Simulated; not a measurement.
## CdHg3Te4: geometry relaxation (part 1 of 2)

CdHg3Te4 (P-43m, 8 atoms in the cell), computed with DFT, r2SCAN, plane waves, PAW, no spin polarisation.

The structure derives from a Materials Project entry. The geometry comes from this level: PBE. Figures and captions count atoms from 1; the log counts them from 0 in places.

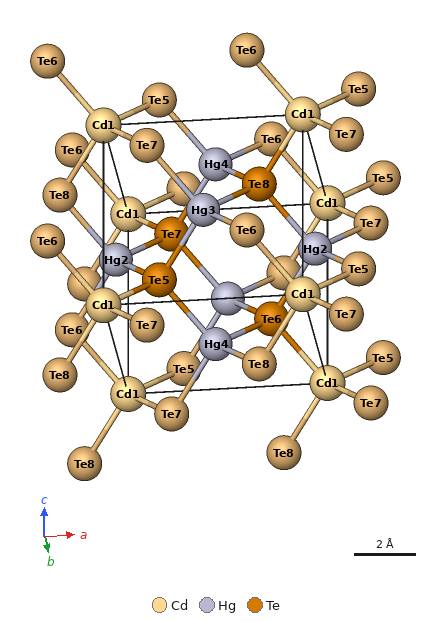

*The input geometry (ball-and-stick view of the cell of the calculation, seen at an oblique angle; neighbours outside the cell are drawn fainter; atoms are numbered from 1 in the order of the input). An atom can appear more than once, as a periodic image.*

Near neighbours in the periodic cell (some may lie outside the picture): Cd has 4 Te at 2.87 Å; Hg has 4 Te at 2.88 Å; Te has 1 Cd at 2.87 Å and 3 Hg at 2.88 Å.

### The input
```yaml
crystal:
  lattice:
    - [6.643962585, 0.0, 0.0]
    - [0.0, 6.643962585, 0.0]
    - [0.0, 0.0, 6.643962585]
  atoms:
    - { symbol: Cd, position: [0.0, 0.0, 0.0] }
    - { symbol: Hg, position: [0.0, 0.5, 0.5] }
    - { symbol: Hg, position: [0.5, 0.0, 0.5] }
    - { symbol: Hg, position: [0.5, 0.5, 0.0] }
    - { symbol: Te, position: [0.249259421, 0.249259421, 0.249259421] }
    - { symbol: Te, position: [0.750740579, 0.750740579, 0.249259421] }
    - { symbol: Te, position: [0.249259421, 0.750740579, 0.750740579] }
    - { symbol: Te, position: [0.750740579, 0.249259421, 0.750740579] }
kpoints:
  mp_grid: { grid: [4, 4, 4] }
hamiltonian:
  xc: r2scan
scf:
  occupations: { method: fermi_dirac, width: 0.02 }
relax:
  f_tol: 0.005
  cell: {}
output:
  write_density: true
  write_potential: true
  elf: true
  volumetric_format: npy
```

Launched with:
```bash
dft run input.yaml --threads 4 --pin off --max-ram 5529MiB --backend cpu --events-out ev --progress --plain --runs-dir out
```

### Log
```
Engine: dft, aarch64-unknown-linux-gnu
Pseudopotentials: kind: paw
Pseudopotential: Cd, paw, valence charge 20, recommended cutoff 500 eV (meta_gga), Cd.paw
Pseudopotential: Hg, paw, valence charge 20, recommended cutoff 500 eV (meta_gga), Hg.paw
Pseudopotential: Te, paw, valence charge 16, recommended cutoff 500 eV (meta_gga), Te.paw
Functional definition: r2SCAN
  parameter k0 = 0.174
  parameter k1 = 0.065
  parameter a1 = 4.9479
  exchange = r2scan_x(k0 = k0, k1 = k1, a1 = a1)
  correlation = r2scan_c
Crystal: 8 atoms, lattice volume = 293.279 Å³
Basis set: ecut = 500 eV, 7441 PW (Γ), exchange–correlation on 200×200×200 points (64 copies of the dense FFT grid, shifted against one another)
Bands: 87, of which v1, the nominal top of the filled ones, is band 72 counted from 1 (71 counted from 0)
Symmetry: 24 space group operations
Space group: P-43m (ITA 215), of the structure as read, at distance tolerance 6.6e-5 Å
k-points: 10 of 64 (time reversal used)
Non-local potential: Cd, projectors of the file, l = 0: 3, l = 1: 2, l = 2: 2, l = 3: 1
Non-local potential: Hg, projectors of the file, l = 0: 3, l = 1: 2, l = 2: 2, l = 3: 1
Non-local potential: Te, projectors of the file, l = 0: 2, l = 1: 2, l = 2: 2, l = 3: 2
PAW form: soft (Blöchl's): semilocal exchange-correlation on the pseudo side does not see the compensation charge
PAW frozen core: Cd, regenerated for the run's functional (the file was generated under x = pbe(κ = 0.804, μ = 0.2195149727645171), c = pbe(β = 0.06672455060314922))
PAW frozen core: Hg, regenerated for the run's functional (the file was generated under x = pbe(κ = 0.804, μ = 0.2195149727645171), c = pbe(β = 0.06672455060314922))
PAW frozen core: Te, regenerated for the run's functional (the file was generated under x = pbe(κ = 0.804, μ = 0.2195149727645171), c = pbe(β = 0.06672455060314922))
PAW one-centre angular grid: Cd, 590 points (default); XC on 160 Gauss nodes
PAW one-centre angular grid: Hg, 590 points (default); XC on 160 Gauss nodes
PAW one-centre angular grid: Te, 590 points (default); XC on 160 Gauss nodes
Initial density: superposition of atomic densities (neutral atoms: chi_scale 0, normalization atom), corrected by the library's trained network
Initial wavefunctions: pseudopotential atomic-orbital guess
Functional: x = r2scan, c = r2scan; τ floored in thin density (d = 2e-4 eV/Å³)
SCF iter   1: F=—  HF=-77733.191029 eV  |F-HF|=—  |Δ(HF+E_count)|=         —  Δρ=5.48e-3  dr2=7.11e-2  dr2_τ=5.71e-2  ethr=1.77e-3  ⟨swp⟩=6.4  Hψ=3281  notcnv=0  defer=13
preconditioner: auto → Resta (q_TF=auto, 2.423 Å⁻¹)  ε∞=3.8  [insulator: Δε(μ)=0.981 eV  Ē_g=10.908 eV  σ=0.020 eV  W_gap=0.67  n_scr=80 (ndim 8)  ℏωp=18.4 eV  f_vac=0.205  D(μ)=1.04/eV (n_scr^D=0)  ε∞_Penn≈3.8]
SCF iter   2: F=—  HF=-77733.194052 eV  |F-HF|=—  |Δ(HF+E_count)|=   3.02e-3  Δρ=2.53e-3  dr2=8.52e-3  dr2_τ=2.69e-3  ethr=4.94e-5  ⟨swp⟩=3.0  Hψ=1450  notcnv=0  defer=94
SCF iter   3: F=—  HF=-77733.196048 eV  |F-HF|=—  |Δ(HF+E_count)|=   2.00e-3  Δρ=9.19e-4  dr2=1.25e-3  dr2_τ=7.26e-5  ethr=5.92e-6  ⟨swp⟩=2.2  Hψ=1239  notcnv=0  defer=94
SCF iter   4: F=—  HF=-77733.196747 eV  |F-HF|=—  |Δ(HF+E_count)|=   6.99e-4  Δρ=1.39e-4  dr2=1.04e-4  dr2_τ=6.43e-6  ethr=8.68e-7  ⟨swp⟩=2.0  Hψ=1227  notcnv=0  defer=94
SCF iter   5: F=—  HF=-77733.196811 eV  |F-HF|=—  |Δ(HF+E_count)|=   6.46e-5  Δρ=6.12e-5  dr2=1.48e-5  dr2_τ=4.88e-7  ethr=7.19e-8  ⟨swp⟩=2.0  Hψ=1337  notcnv=0  defer=94
SCF iter   6: F=—  HF=-77733.196367 eV  |F-HF|=—  |Δ(HF+E_count)|=   4.44e-4  Δρ=1.57e-5  dr2=1.12e-6  dr2_τ=3.48e-8  ethr=1.03e-8  ⟨swp⟩=2.0  Hψ=1457  notcnv=0  defer=94
SCF iter   7: F=—  HF=-77733.196368 eV  |F-HF|=—  |Δ(HF+E_count)|=   7.19e-7  Δρ=7.51e-6  dr2=1.64e-7  dr2_τ=8.23e-9  ethr=7.80e-10  ⟨swp⟩=2.0  Hψ=1457  notcnv=0  defer=94
SCF iter   8: F=-77733.196368 eV  HF=-77733.196368 eV  |F-HF|=1.82e-9  |Δ(HF+E_count)|=   2.64e-8  Δρ=3.17e-6  dr2=2.43e-8  dr2_τ=1.02e-9  ethr=6.94e-11  ⟨swp⟩=9.1  Hψ=5404  notcnv=0
SCF 1 converged in 8 iterations: F = -77733.196368 eV  dr2 = 2.43e-8
  greatest PAW one-centre occupation: 1.001 electrons in one spin orbital (limit 2), on the Cd atom at site 0 (counted from 0), in its partial waves of l = 1
relax step   1: F+E_penalty+E_count = -77733.19636762 eV  Δ(F+E_penalty+E_count) = +0.000e0 eV  max|allowed force component| = 1.560e-2 eV/Å  Δτ_max = 0.0000 Å  P = -1.223 GPa  Ω = 293.279 Å³  (8 SCF iters, dr2 threshold 1.00e-7 eV, accepted)
Crystal: 8 atoms, lattice volume = 277.852 Å³
Basis set: ecut = 500 eV, 7075 PW (Γ), exchange–correlation on 200×200×200 points (64 copies of the dense FFT grid, shifted against one another)
Initial density: handed on by an earlier stage of this run
Initial wavefunctions: those handed on with the density
iter 1 solved again at ethr=1.49e-5 eV; its pass at ethr=3.10e-3 eV (dr2=2.14e-2 eV) is discarded
SCF iter   1: F=—  HF=-77732.773375 eV  |F-HF|=—  |Δ(HF+E_count)|=         —  Δρ=2.35e-3  dr2=2.39e-2  dr2_τ=3.61e-1  ethr=1.49e-5  ⟨swp⟩=3.3  Hψ=4140  notcnv=0
preconditioner: auto → Resta (q_TF=auto, 2.445 Å⁻¹)  ε∞=3.9  [insulator: Δε(μ)=0.981 eV  Ē_g=11.099 eV  σ=0.020 eV  W_gap=0.67  n_scr=80 (ndim 8)  ℏωp=18.9 eV  f_vac=0.189  D(μ)=1.04/eV (n_scr^D=0)  ε∞_Penn≈3.9]
SCF iter   2: F=—  HF=-77733.221350 eV  |F-HF|=—  |Δ(HF+E_count)|=   4.48e-1  Δρ=8.73e-4  dr2=3.18e-3  dr2_τ=1.91e-4  ethr=1.49e-5  ⟨swp⟩=4.1  Hψ=1950  notcnv=0
SCF iter   3: F=—  HF=-77733.221199 eV  |F-HF|=—  |Δ(HF+E_count)|=   1.51e-4  Δρ=5.12e-4  dr2=9.40e-4  dr2_τ=4.09e-5  ethr=2.21e-6  ⟨swp⟩=2.0  Hψ=1111  notcnv=0
SCF iter   4: F=—  HF=-77733.221253 eV  |F-HF|=—  |Δ(HF+E_count)|=   5.48e-5  Δρ=1.39e-4  dr2=6.58e-5  dr2_τ=2.26e-6  ethr=6.53e-7  ⟨swp⟩=2.0  Hψ=1227  notcnv=0
SCF iter   5: F=—  HF=-77733.220798 eV  |F-HF|=—  |Δ(HF+E_count)|=   4.55e-4  Δρ=3.74e-5  dr2=7.04e-6  dr2_τ=2.11e-7  ethr=4.57e-8  ⟨swp⟩=2.0  Hψ=1561  notcnv=0
SCF iter   6: F=-77733.220801 eV  HF=-77733.220801 eV  |F-HF|=1.38e-8  |Δ(HF+E_count)|=   2.96e-6  Δρ=1.31e-5  dr2=4.33e-7  dr2_τ=2.84e-8  ethr=5.56e-10  ⟨swp⟩=8.0  Hψ=5807  notcnv=0
SCF 2 converged in 6 iterations: F = -77733.220801 eV  dr2 = 4.33e-7
  greatest PAW one-centre occupation: 1.001 electrons in one spin orbital (limit 2), on the Hg atom at site 3 (counted from 0), in its partial waves of l = 0
relax step   2: F+E_penalty+E_count = -77733.22080133 eV  Δ(F+E_penalty+E_count) = -2.443e-2 eV  max|allowed force component| = 2.653e-2 eV/Å  Δτ_max = 0.0092 Å  P = +0.889 GPa  Ω = 277.852 Å³  energy of the carried Pulay correction = +3.116e-3 eV  (6 SCF iters, dr2 threshold 8.00e-7 eV, accepted)
Crystal: 8 atoms, lattice volume = 284.116 Å³
Basis set: ecut = 500 eV, 7123 PW (Γ), exchange–correlation on 200×200×200 points (64 copies of the dense FFT grid, shifted against one another)
iter 1 solved again at ethr=2.99e-6 eV; its pass at ethr=3.10e-3 eV (dr2=4.31e-3 eV) is discarded
SCF iter   1: F=—  HF=-77733.155866 eV  |F-HF|=—  |Δ(HF+E_count)|=         —  Δρ=1.17e-3  dr2=4.98e-3  dr2_τ=6.47e-2  ethr=2.99e-6  ⟨swp⟩=3.2  Hψ=3993  notcnv=0
preconditioner: auto → Resta (q_TF=auto, 2.436 Å⁻¹)  ε∞=3.9  [insulator: Δε(μ)=1.068 eV  Ē_g=10.971 eV  σ=0.020 eV  W_gap=0.67  n_scr=80 (ndim 8)  ℏωp=18.7 eV  f_vac=0.197  D(μ)=1.05/eV (n_scr^D=0)  ε∞_Penn≈3.9]
SCF iter   2: F=—  HF=-77733.236522 eV  |F-HF|=—  |Δ(HF+E_count)|=   8.07e-2  Δρ=4.58e-4  dr2=8.36e-4  dr2_τ=5.07e-5  ethr=2.99e-6  ⟨swp⟩=3.6  Hψ=1913  notcnv=0
SCF iter   3: F=—  HF=-77733.236415 eV  |F-HF|=—  |Δ(HF+E_count)|=   1.07e-4  Δρ=2.65e-4  dr2=2.73e-4  dr2_τ=8.43e-6  ethr=5.81e-7  ⟨swp⟩=1.7  Hψ=891  notcnv=0
SCF iter   4: F=—  HF=-77733.235928 eV  |F-HF|=—  |Δ(HF+E_count)|=   4.87e-4  Δρ=5.96e-5  dr2=1.18e-5  dr2_τ=8.13e-7  ethr=1.90e-7  ⟨swp⟩=2.0  Hψ=1227  notcnv=0
SCF iter   5: F=—  HF=-77733.235930 eV  |F-HF|=—  |Δ(HF+E_count)|=   1.51e-6  Δρ=1.85e-5  dr2=1.52e-6  dr2_τ=3.82e-8  ethr=8.16e-9  ⟨swp⟩=2.0  Hψ=1561  notcnv=0
SCF iter   6: F=-77733.235931 eV  HF=-77733.235931 eV  |F-HF|=2.11e-8  |Δ(HF+E_count)|=   7.08e-7  Δρ=7.41e-6  dr2=1.43e-7  dr2_τ=1.46e-8  ethr=5.56e-10  ⟨swp⟩=9.7  Hψ=5544  notcnv=0
SCF 3 converged in 6 iterations: F = -77733.235931 eV  dr2 = 1.43e-7
relax step   3: F+E_penalty+E_count = -77733.23593058 eV  Δ(F+E_penalty+E_count) = -1.513e-2 eV  max|allowed force component| = 6.509e-3 eV/Å  Δτ_max = 0.0071 Å  P = -0.053 GPa  Ω = 284.116 Å³  energy of the carried Pulay correction = +1.831e-3 eV  (6 SCF iters, dr2 threshold 8.00e-7 eV, accepted)
Crystal: 8 atoms, lattice volume = 283.761 Å³
iter 1 solved again at ethr=9.16e-9 eV; its pass at ethr=3.10e-3 eV (dr2=1.32e-5 eV) is discarded
SCF iter   1: F=—  HF=-77733.236218 eV  |F-HF|=—  |Δ(HF+E_count)|=         —  Δρ=7.72e-5  dr2=2.03e-5  dr2_τ=3.09e-4  ethr=9.16e-9  ⟨swp⟩=3.2  Hψ=3778  notcnv=0  defer=1
preconditioner: auto → Resta (q_TF=auto, 2.437 Å⁻¹)  ε∞=3.9  [insulator: Δε(μ)=1.039 eV  Ē_g=10.985 eV  σ=0.020 eV  W_gap=0.67  n_scr=80 (ndim 8)  ℏωp=18.7 eV  f_vac=0.194  D(μ)=1.04/eV (n_scr^D=0)  ε∞_Penn≈3.9]
SCF iter   2: F=—  HF=-77733.236552 eV  |F-HF|=—  |Δ(HF+E_count)|=   3.34e-4  Δρ=3.85e-5  dr2=3.85e-6  dr2_τ=1.89e-7  ethr=9.16e-9  ⟨swp⟩=2.9  Hψ=1618  notcnv=0
SCF iter   3: F=—  HF=-77733.236096 eV  |F-HF|=—  |Δ(HF+E_count)|=   4.56e-4  Δρ=2.13e-5  dr2=1.02e-6  dr2_τ=4.73e-8  ethr=2.68e-9  ⟨swp⟩=2.0  Hψ=941  notcnv=0
SCF iter   4: F=—  HF=-77733.236096 eV  |F-HF|=—  |Δ(HF+E_count)|=   2.43e-7  Δρ=4.93e-6  dr2=6.17e-8  dr2_τ=3.05e-9  ethr=7.11e-10  ⟨swp⟩=2.0  Hψ=1215  notcnv=0
SCF iter   5: F=-77733.236096 eV  HF=-77733.236096 eV  |F-HF|=1.21e-9  |Δ(HF+E_count)|=   1.66e-8  Δρ=1.12e-6  dr2=4.76e-9  dr2_τ=2.13e-10  ethr=4.84e-12  ⟨swp⟩=6.0  Hψ=5323  notcnv=0
SCF 4 converged in 5 iterations: F = -77733.236096 eV  dr2 = 4.76e-9
relax step   4: F+E_penalty+E_count = -77733.23609606 eV  Δ(F+E_penalty+E_count) = -1.655e-4 eV  max|allowed force component| = 1.424e-3 eV/Å  Δτ_max = 0.0018 Å  P = -0.002 GPa  Ω = 283.761 Å³  energy of the carried Pulay correction = +1.903e-3 eV  (5 SCF iters, dr2 threshold 6.96e-9 eV, accepted)
Basis set: ecut = 500 eV, 7123 PW (Γ), exchange–correlation on 192×192×192 points (64 copies of the dense FFT grid, shifted against one another)
Initial wavefunctions: pseudopotential atomic-orbital guess (no wavefunctions were taken with the density)
iter 1 solved again at ethr=2.31e-7 eV; its pass at ethr=3.10e-3 eV (dr2=3.32e-4 eV) is discarded
SCF iter   1: F=—  HF=-77733.234088 eV  |F-HF|=—  |Δ(HF+E_count)|=         —  Δρ=5.01e-5  dr2=1.00e-6  dr2_τ=1.04e-5  ethr=2.31e-7  ⟨swp⟩=4.3  Hψ=5825  notcnv=0
preconditioner: auto → Resta (q_TF=auto, 2.437 Å⁻¹)  ε∞=3.9  [insulator: Δε(μ)=1.040 eV  Ē_g=10.984 eV  σ=0.020 eV  W_gap=0.67  n_scr=80 (ndim 8)  ℏωp=18.7 eV  f_vac=0.196  D(μ)=1.04/eV (n_scr^D=0)  ε∞_Penn≈3.9]
SCF iter   2: F=—  HF=-77733.234332 eV  |F-HF|=—  |Δ(HF+E_count)|=   2.44e-4  Δρ=2.54e-5  dr2=2.51e-7  dr2_τ=1.91e-7  ethr=6.97e-10  ⟨swp⟩=2.8  Hψ=1625  notcnv=0
SCF iter   3: F=—  HF=-77733.234332 eV  |F-HF|=—  |Δ(HF+E_count)|=   4.26e-7  Δρ=2.24e-6  dr2=2.81e-9  dr2_τ=3.11e-9  ethr=1.74e-10  ⟨swp⟩=2.0  Hψ=1521  notcnv=0
SCF iter   4: F=—  HF=-77733.234332 eV  |F-HF|=—  |Δ(HF+E_count)|=   6.08e-9  Δρ=3.12e-7  dr2=1.50e-10  dr2_τ=3.57e-11  ethr=1.95e-12  ⟨swp⟩=2.0  Hψ=1561  notcnv=0
SCF iter   5: F=-77733.234332 eV  HF=-77733.234332 eV  |F-HF|=4.37e-11  |Δ(HF+E_count)|=  1.60e-10  Δρ=1.19e-7  dr2=3.53e-11  dr2_τ=1.90e-12  ethr=1.00e-12  ⟨swp⟩=7.9  Hψ=4058  notcnv=0
SCF 5 converged in 5 iterations: F = -77733.234332 eV  dr2 = 3.53e-11
relax step   5: F+E_penalty+E_count = -77733.23433200 eV  Δ(F+E_penalty+E_count) = +1.764e-3 eV  max|allowed force component| = 1.431e-3 eV/Å  Δτ_max = 0.0000 Å  P = -0.008 GPa  Ω = 283.761 Å³  stress off target by 7.94e-3 GPa  SCF on the basis re-selected at this cell (its energy is not comparable with the rows above)  (5 SCF iters)
```

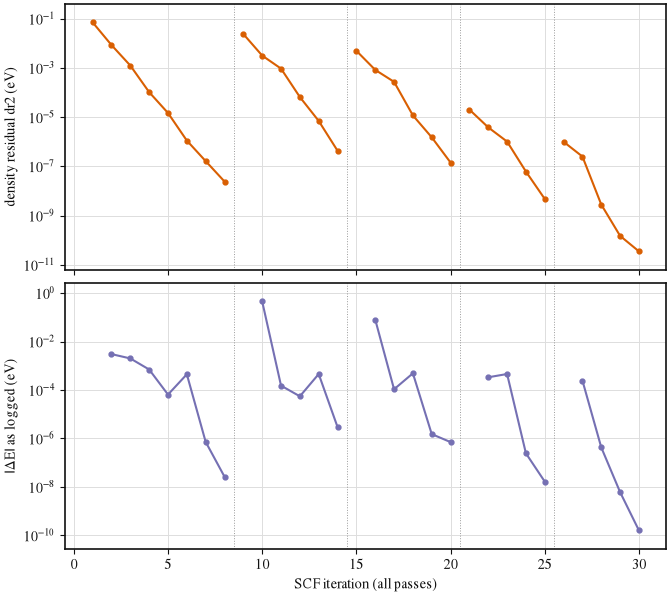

*Convergence of the self-consistent field: density residual dr2 and size of the energy change against the SCF iteration. The dotted lines part the SCF passes of the relaxation: geometry steps, rejected trials and re-solves on a re-selected basis.*

The 5 passes take 5 to 8 iterations each, 30 in all.

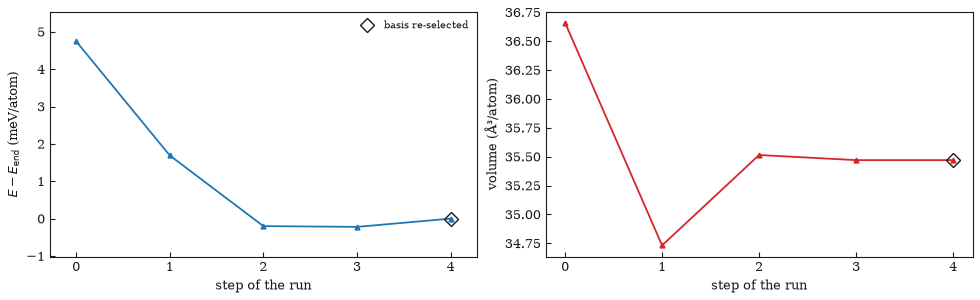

*Progress of the relaxation, step by step (the first geometry is step 0 here and step 1 in the log).*

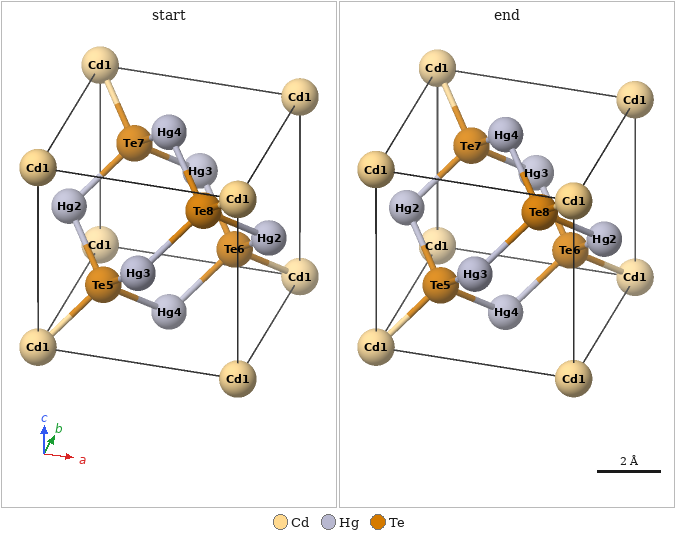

*Before (left) and after (right) the relaxation, at one scale (ball-and-stick view of the cell of the calculation, seen at an oblique angle).*

The energy falls by 5.0 meV per atom in 3 geometry steps. Largest force component: 0.016 eV/Å at the start, 0.0014 eV/Å at the end. The pressure goes from −1.22 to −0.01 GPa. The atoms keep their places relative to the cell (all moves are under 0.005 Å). The volume changes by −3.2 %, with a = b = c 6.644 → 6.571 Å (−1.1 %). Among the contacts that change: Hg2–Te5 2.880 → 2.847 Å, Cd1–Te5 2.868 → 2.841 Å. The space group stays P-43m (No. 215). A last SCF at the same geometry on a re-selected plane-wave basis shifts the energy by +0.2 meV per atom. (Atoms are counted from 1 in the order of the input.)

```
basis re-selected at this cell: Δ(F+E_penalty+E_count) = +1.764e-3 eV, ΔP = -0.006 GPa vs the last step (what re-selecting the basis moved, of the pressure what is left beyond the Pulay correction that the steps carried, after the strain that the cell walked since its last selection, with what the two solves' SCF thresholds leave and, on support functions, any second-order correction that the steps lacked; it is no measure of the basis error at this ecutwfc). The dense FFT grid was sized anew with the basis: this SCF ran on 48×48×48 points, the steps before it on 50×50×50, so part of this shift can come from that change (see relax.cell in the input reference). This SCF's stress stands 7.94e-3 GPa from its target on what of the cell is left free (relax.cell.stress_tol is 5.00e-2 GPa) and its largest allowed force component is 1.43e-3 eV/Å (relax.f_tol is 5.00e-3 eV/Å): within both
SCF converged after 5 iterations
Free energy (F): -77733.234332 eV
Harris-Foulkes:  -77733.234332 eV  (|F-HF|=4.37e-11)
Internal energy: -77733.233132 eV  (E = F + TS)
E sigma→0 (E₀):  -77733.233732 eV
Entropy (-TS):   -0.001200 eV (-0.150 meV/atom)
Fermi energy:    7.458435 eV
--- Per-component energies (eV) ---
  E_band       = -3328.180521
  E_kinetic    = 3033.245177
  E_local      = -20253.826315  (includes V_loc(G=0)·N_el)
  E_nonlocal   = -983.560946
  E_hartree    = 9918.807352
  E_xc         = -1250.488798
  E_vxc        = -1558.664514  (∫ρ·V_xc dr)
  E_paw        = -52766.872861  (= ΣΔE_a)
  E_vpaw       = -3508.271043  (= ΣTr[D̂ρ^β])
  E_aug_tail   = 0.000984  (compensation charges beyond the density's cutoff)
  E_vtau       = 105.281726  (kinetic-family band-sum trace: ∫τ·v_τ [+ j·A + Jᵃ·Aᵃ] dr)
  E_ewald      = -15430.665592
  E_core_change = 0.127868  (= ΣΔE_core)
  E_smearing   = -0.001200  (= −TS)
  E_closure    = -0.000000  (closes the sum)
  Σ components = -77733.234332   (vs F -77733.234332, Δ=0.00e0)
--- Forces (eV/Å), atoms counted from 1 ---
  atom   1  Cd    -0.00000000     0.00000000    -0.00000000
  atom   2  Hg     0.00000000    -0.00000000    -0.00000000
  atom   3  Hg     0.00000000     0.00000000    -0.00000000
  atom   4  Hg     0.00000000     0.00000000    -0.00000000
  atom   5  Te    -0.00143060    -0.00143060    -0.00143060
  atom   6  Te     0.00143060     0.00143060    -0.00143060
  atom   7  Te    -0.00143060     0.00143060     0.00143060
  atom   8  Te     0.00143060    -0.00143060     0.00143060
  max |Σ_I F_I| component: 2.41e-17 eV/Å
--- Stress (GPa, compression-positive) ---
       -0.007940       0.000000       0.000000
        0.000000      -0.007940      -0.000000
        0.000000      -0.000000      -0.007940
  P = ⅓ Tr σ = -0.0079 GPa (-0.079 kbar)
--- Band table (eV; the first three rows and the last of 10) ---
```

Time and hardware: the r2SCAN relaxation behind this (8 atoms in its input) needed 55 s of wall time on 4 threads of Arm Neoverse V1, with a peak memory of 1.4 GiB. The host was shared, so the time is rough. The program was a development build.
